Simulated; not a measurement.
Given this structure:

```
Mn Pt
1.0
     3.70878    0.00000    0.00000
     0.00000    3.70878    0.00000
     0.00000    0.00000    3.70878
Mn Pt
1 3
Direct
  0.00000 0.00000 0.00000
  0.00000 0.50000 0.50000
  0.50000 0.00000 0.50000
  0.50000 0.50000 0.00000
```

Summarise the structure in words.

Answer. Composition: MnPt3. It is primitive cubic, space group Pm-3m (No. 221). The arrangement is known as Cu₃Au (L1₂) type. With Z = 1, the cell contains 1 Mn, 3 Pt. About every Mn there are twelve Pt in a cuboctahedral arrangement at 2.62 Å. Each Pt atom is coordinated by eight Pt and four Mn in a cuboctahedral arrangement (2.62 Å to Pt, 2.62 Å to Mn). The bonds build a three-dimensional framework.

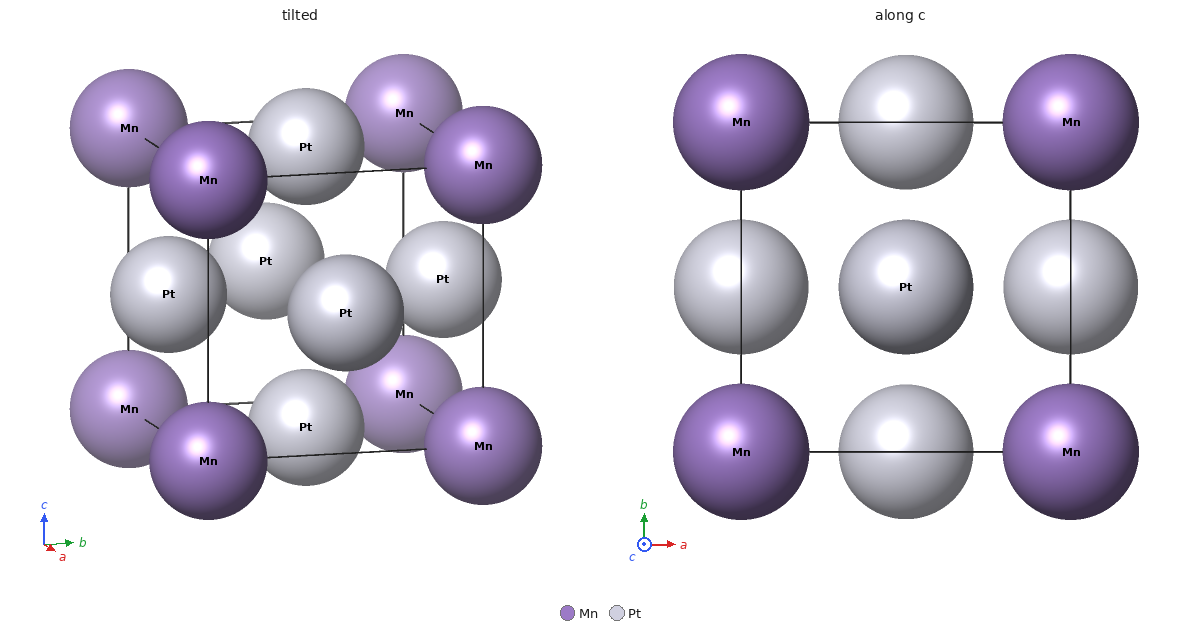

The figure gives a spheres-only picture of the atoms, viewed slightly off an axis and along the c axis. The parallelepiped is the conventional unit cell.

The initial geometry was a structure as deposited in the Crystallography Open Database. The cell was then strained or its atoms displaced on purpose. It went into a calculation with the program.

At this level of theory the run's own cell isn't at rest (compressed, at 46 GPa), so its distances can differ from those at equilibrium, the more so the softer the solid.

Timing: the run behind this (4 atoms in its input) took 8.9 s on 2 threads of Intel Xeon Platinum 8259CL (Skylake/Cascade Lake), with a peak memory of 0.5 GiB. Command: `dft run input.yaml --threads 2 --pin off --max-ram 6144MiB --backend cpu --events-out ev --progress --plain --runs-dir out`. The host was shared, so the time is rough. The program was a development build.
